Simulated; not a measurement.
YSb

Input

```
crystal:
  lattice:
    - [0.0, 3.095, 3.095]
    - [3.095, 0.0, 3.095]
    - [3.095, 3.095, 0.0]
  atoms:
    - { symbol: "Y", position: [0.4757673667, 0.4757673667, 0.5242326333] }
    - { symbol: Sb, position: [0.0, 0.0, 0.0] }
basis:
  ecutwfc: 420
kpoints:
  mp_grid: { grid: [14, 14, 14] }
hamiltonian:
  xc: pbesol
scf:
  occupations: { method: gaussian, width: 0.15 }
output:
  forces: true
  stress: true
  eigenvalues: true
  write_density: true
  write_potential: true
  elf: true
  volumetric_format: npy
```

Run with:

```sh
dft run input.yaml --threads 1 --pin off --max-ram 2560MiB --backend cpu --events-out ev --progress --plain --runs-dir out
```

Below, planes, directions and counts refer to the conventional cell (a = 4.38 Å, b = 4.38 Å, c = 6.19 Å, α = 90.00°, β = 90.00°, γ = 90.00°).

Space group I4mm; changed on purpose from its base cell (atom 1 (Y) moved by (+0.000, -0.150) A along [1 1 0] and z); not relaxed (largest force 0.7 eV/Å).

Method: DFT PBEsol, scalar-relativistic, plane waves, PAW.

### What can the converged valence pseudo-density and electron localisation function tell about the bonding?

Y–Sb (2.95 Å): ρ is about 0.28 e/Å³ halfway; the ELF peaks at about 0.60 in the valence shell of Sb, 1.3 Å from its nucleus, and is about 0.45 at the midpoint.
Y–Sb (3.10 Å): the density is about 0.22 e/Å³ at the midpoint; the ELF peaks at about 0.65 in the valence shell of Sb, 1.4 Å from its nucleus, and drops to about 0.20 between the two atoms.
Y–Sb (3.24 Å): ρ at the midpoint is about 0.18 e/Å³; the ELF peaks at about 0.65 in the valence shell of Sb, 1.4 Å from its nucleus, and drops to about 0.15 between the two atoms.

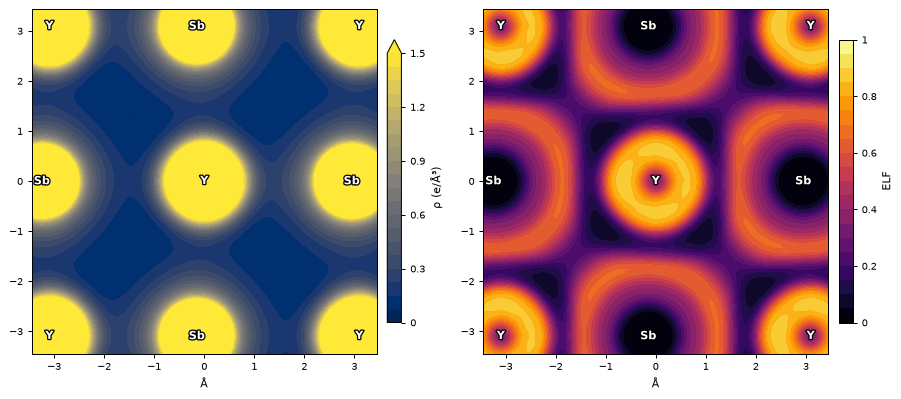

Computed valence pseudo-density and electron localisation function on the (11̄0) plane of the conventional cell, in this order. 

The density is the valence pseudo-density of a PAW calculation; it isn't the true density close to the nuclei.

The PBEsol single point behind this (2 atoms in its input) took 29 s on one thread of Arm Neoverse V1, with a peak memory of 0.52 GiB. The host was shared with other jobs. The program was a development build.
